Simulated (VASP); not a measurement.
The compound is IrO2 (space group Pa-3, No. 205), taken as a cell listed in the Materials Project, as set up for an electronic-structure calculation.

```
Ir O
1.0
     4.90337    0.00000    0.00000
     0.00000    4.90337    0.00000
     0.00000    0.00000    4.90337
Ir O
4 8
Direct
  0.00000 0.00000 0.00000
  0.00000 0.50000 0.50000
  0.50000 0.00000 0.50000
  0.50000 0.50000 0.00000
  0.34987 0.34987 0.34987
  0.65013 0.84987 0.15013
  0.15013 0.65013 0.84987
  0.84987 0.15013 0.65013
  0.65013 0.65013 0.65013
  0.34987 0.15013 0.84987
  0.84987 0.34987 0.15013
  0.15013 0.84987 0.34987
```

Bonds are taken as Ir–O below 2.3 Å. Atoms with one bond or none are removed and atoms with two bonds are replaced by edges, until no such atom is left.

Derive the underlying net.

The result is a binodal (3,6)-connected, three-periodic net: O is a 3-connected node; Ir is a 6-connected node, in the ratio 2:1. It is the pyr net, known from the metal-sulfur net of pyrite. It is a single net, without interpenetration.

```tsv
node	links	point symbol	coordination sequence
O	3	6³	3 15 22 70
Ir	6	6¹²·8³	6 12 44 42
```

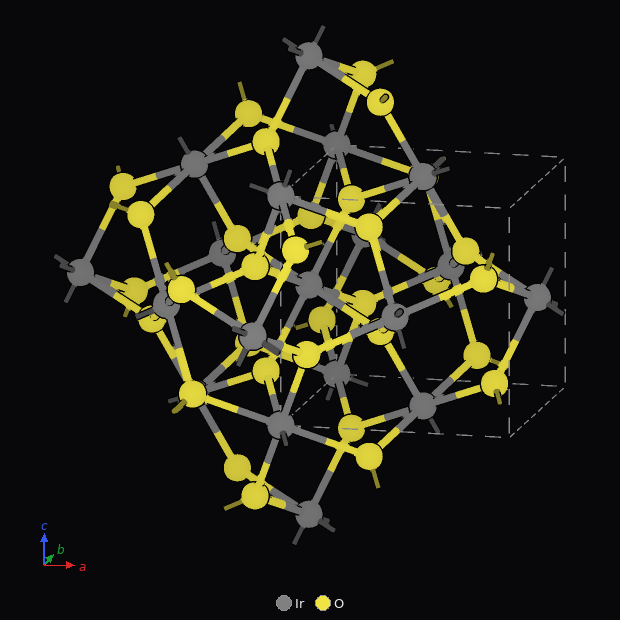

Nodes are coloured by element. Short stubs are edges that leave the cut-out.

Run time: the PBE single point behind this (12 atoms in its input) took 83 s on one MPI rank of Intel Xeon 6975P-C (Granite Rapids). Launch command: `mpirun -np 1 vasp_std > vasp.out`. The host was shared with other jobs, which can slow a run.
